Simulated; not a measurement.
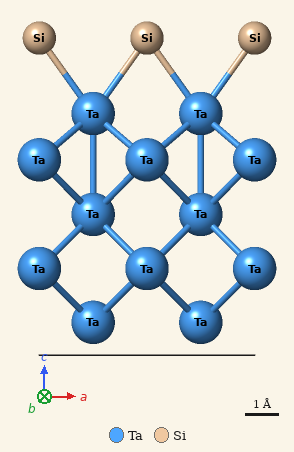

A slab of composition Ta5Si (cut from the Im-3m phase), before the constrained relaxation. Style: ball-and-stick. Shown: the 2 × 2 repeat of the cell, outlined in the plane, without the vacuum, along the b axis.

Case: Si put at a bridge Ta-Ta site. The slab is the (1 0 0) face of Ta with Si on it. 2 atoms are held fixed.

Level of theory: DFT PBEsol, scalar-relativistic, plane waves, PAW.

The input:
```yaml
crystal:
  lattice:
    - [3.2805195246, 0.0, 0.0]
    - [0.0, 3.2805195246, 0.0]
    - [0.0, 0.0, 25.5610390493]
  atoms:
    - { symbol: Ta, position: [0.5, 0.5, 0.3325373427] }
    - { symbol: Ta, position: [0.0, 0.0, 0.3967076512] }
    - { symbol: Ta, position: [0.5, 0.5, 0.4611411122] }
    - { symbol: Ta, position: [0.0, 0.0, 0.5263369554] }
    - { symbol: Ta, position: [0.5, 0.5, 0.5815099114] }
    - { symbol: Si, position: [0.0, 0.5, 0.6714906041] }
basis:
  ecutwfc: 420
kpoints:
  mp_grid: { grid: [9, 9, 1] }
hamiltonian:
  xc: pbesol
scf:
  occupations: { method: gaussian, width: 0.1 }
output:
  forces: true
  eigenvalues: true
  write_density: true
  write_potential: true
  elf: true
  volumetric_format: npy
relax:
  adjacent_minimum: "off"
  f_tol: 0.03
  max_steps: 70
  constraints: [{ sites: [0, 1] }]
efield:
  axis: 3
  dipole_correction: true
  ramp_width: 0.04
```

Run as
```bash
dft run input.yaml --threads 1 --pin off --max-ram 2560MiB --backend cpu --events-out ev --progress --plain --runs-dir out
```

**Where does the constrained relaxation end?**

The largest move is that of Si6, 0.25 Å along the normal (−c). By element the largest moves are Si 0.25 Å, Ta 0.11 Å. The cell doesn't change. Some distances before and after: Ta5–Si6 2.825 → 2.547 Å, Ta3–Ta5 3.077 → 3.193 Å, Ta4–Ta5 2.715 → 2.779 Å, Ta2–Ta4 3.313 → 3.298 Å. Bond angles that change, for instance: Ta5–Si6–Ta5 71.0° → 80.2°. After 4 geometry steps the energy has fallen by 0.258 eV per cell of the calculation. The largest force component left free by the constraints goes from 1.8 to 0.012 eV/Å.

Step by step:

```
step  E − E(0), meV/atom  largest force component, eV/Å
   0                0.00                         1.8165
   1              -37.04                         0.4898
   2              -42.25                         0.1487
   3              -42.95                         0.0525
   4              -42.98                         0.0123
```

After the run, drawn alike:

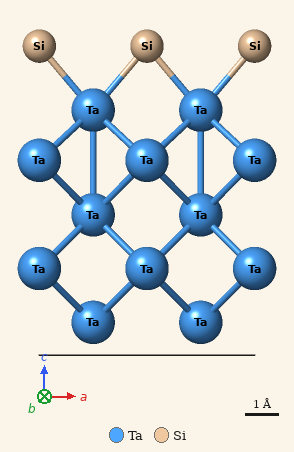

Limits of the set-up: the periodic images lie only 3.3 Å apart, so the values are limited by the cell's size.

Cost: the PBEsol relaxation behind this (6 atoms in its input) needed 2.2 min of wall time on one thread of Arm Neoverse V2, with a peak memory of 0.56 GiB. The host was shared, and the program was a development build.
